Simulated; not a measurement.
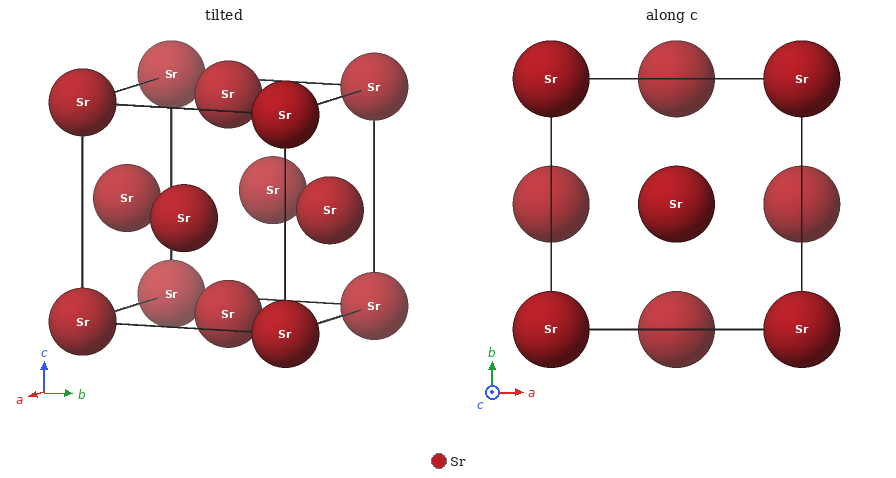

Sr, face-centred cubic (Cu type), space group Fm-3m (No. 225), a = 6.085 Å, b = 6.085 Å, c = 6.085 Å, α = 90.00°, β = 90.00°, γ = 90.00°. Spheres-only representation of a periodic structure, projected slightly off an axis and along the c axis. The box is the conventional unit cell; atoms on or close to its faces, edges and corners are drawn wherever they repeat. This one geometry was run with seven functionals. The cell is a structure as deposited in the Crystallography Open Database.

Alike in all runs: unnamed code; potentials built-in PAW; cutoff 420 eV; k mesh 4 × 4 × 4 on the run's cell of 1 atom; occupations fermi-dirac, width 0.05 eV; no spin polarisation; no spin-orbit coupling. All runs are metallic.

| level | pressure (GPa) |
| --- | --- |
| PBE0 | 0.4 |
| PBE | -0.1 |
| RPBE | 0.6 |
| LDA | -1.4 |
| revPBE | 0.5 |
| PBEsol | -0.7 |
| HSE06 | ? |

> Fill in the row of HSE06.

Pressure 0.4 GPa. That is level with PBE0 in pressure.

> Order the levels by the equilibrium volume that these pressures point to, smallest first.

LDA (-1.4 GPa), PBEsol (-0.7 GPa), PBE (-0.1 GPa), PBE0 and HSE06 (0.4 GPa), revPBE (0.5 GPa), RPBE (0.6 GPa). A higher pressure at one volume points to a larger equilibrium volume, as long as the bulk moduli are alike; rows a few tenths of a GPa apart can't be told apart.

Notes on single rows: PBE0 and HSE06: the k mesh is coarse (spacing up to 0.45 Å⁻¹), so the values aren't converged, least of all with exact exchange.

Caveat: the k mesh is coarse (spacing up to 0.45 Å⁻¹), so the values aren't converged; rows whose functional differs from that of their potentials carry a shift in pressure and volume, which can reorder them.

Time and hardware: 7 timed runs behind this took 0.58 to 5 s of wall time each (median 0.64 s), on 2 threads of Arm Neoverse V1. Launch command: `dft run input.yaml --threads 2 --pin off --max-ram 5632MiB --backend cpu --events-out ev --progress --plain --runs-dir out`. The hosts were shared, and the program was a development build.
